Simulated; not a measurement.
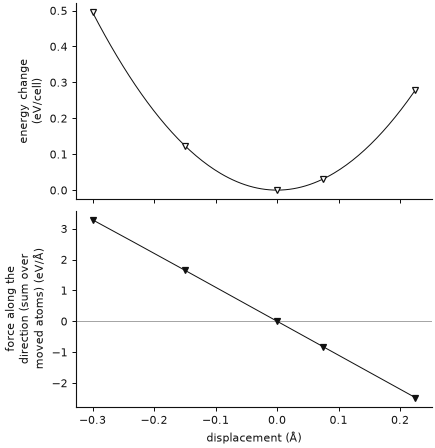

The picture above shows the energy change and force along the direction (sum over moved atoms) against displacement for Bi₂Te₃, space group R-3m (No. 166).

Structure:
```xyz
5
Lattice="2.1930 1.2661 10.1657 -2.1930 1.2661 10.1657 0.0000 -2.5323 10.1657" Properties=species:S:1:pos:R:3 pbc="T T T"
Bi    0.0000    0.0000   12.1988
Bi    0.0000    0.0000   18.2982
Te    0.0000    0.0000    0.0000
Te    0.0000    0.0000    6.3891
Te    0.0000    0.0000   24.1079
```

Computed with an electronic-structure code: all atoms of one element of a crystal moved along a line, all else fixed, by plane-wave density functional theory with PAW datasets, free energies less that of the undisturbed cell; scalar-relativistic. Level: PBEsol, no spin polarisation.

wave cutoff 420 eV; k mesh 12×12×12; occupations Gaussian; smearing width 0.03 eV; k shift (0, 0, 0) (mesh steps); start as given; moved element Bi; direction (0, 0, 1) (Cartesian unit vector).

Question: Does the undistorted structure sit at the bottom of the curve?

Answer: Yes: the energy rises on both sides of the starting structure, which is therefore a minimum along this path.

Question: What does the force along the direction (sum over moved atoms) do across the range?

Answer: It falls from 3.29 eV/Å at displacement −0.300 Å to −2.48 eV/Å at 0.225 Å, and changes sign near 0.00 Å.

Keep in mind: reference crystal is not relaxed.

Cost: 5 of the runs behind this (PBEsol single point; inputs of 5 atoms) took 2.4 to 2.5 min of wall time each (median 2.5 min), on one thread of Intel Xeon Platinum 8259CL (Skylake/Cascade Lake). Launch command: `dft run input.yaml --threads 1 --pin off --max-ram 2560MiB --backend cpu --events-out ev --progress --plain --runs-dir out`. The hosts were shared, and the program was a development build.
